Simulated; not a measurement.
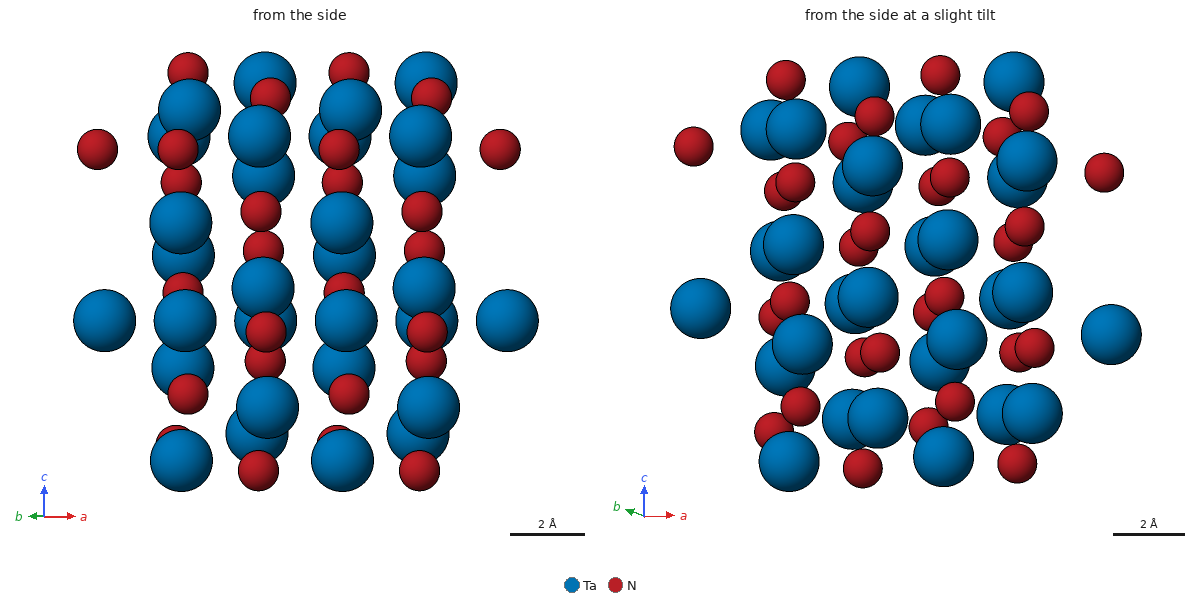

A spheres-only picture of a periodic slab, seen from the side and from the side at a slight tilt. The surface normal points up in side views; the vacuum is left out. 2×1 cells are drawn in the plane, with atoms at the edges repeated.

The cell holds 12 Ta, 12 N. The slab was cut from bulk TaN (Fm-3m).

Name the terminations.

Answer. The top face ends in N and Ta, the bottom face in N and Ta. The two faces are alike.

Give the thickness from the bottom atom to the top atom.

Answer. About 11 Å from the lowest to the highest atom.

Which lattice plane is parallel to the surface?

Answer. (2 1 0).

Method used: DFT r2SCAN, scalar-relativistic, plane waves, PAW. It ran with 500 eV cutoff, k-point mesh 9×7×1, Gaussian smearing of 0.1 eV, no spin polarisation.

What is the work function on either side?

Answer. 3.43 eV on both faces.

It goes back to a structure based on an entry of the Crystallography Open Database, from which, or from its relaxed cell, a slab was cut. The atoms were relaxed in a fixed cell with DFT r2SCAN, scalar-relativistic, plane waves, PAW.

Time and hardware: the r2SCAN relaxation behind this (24 atoms in its input) took 41 min of wall time on 4 threads of Intel Xeon Platinum 8375C (Ice Lake), with a peak memory of 5 GiB. The host was shared, so the time is rough. The program was a development build.
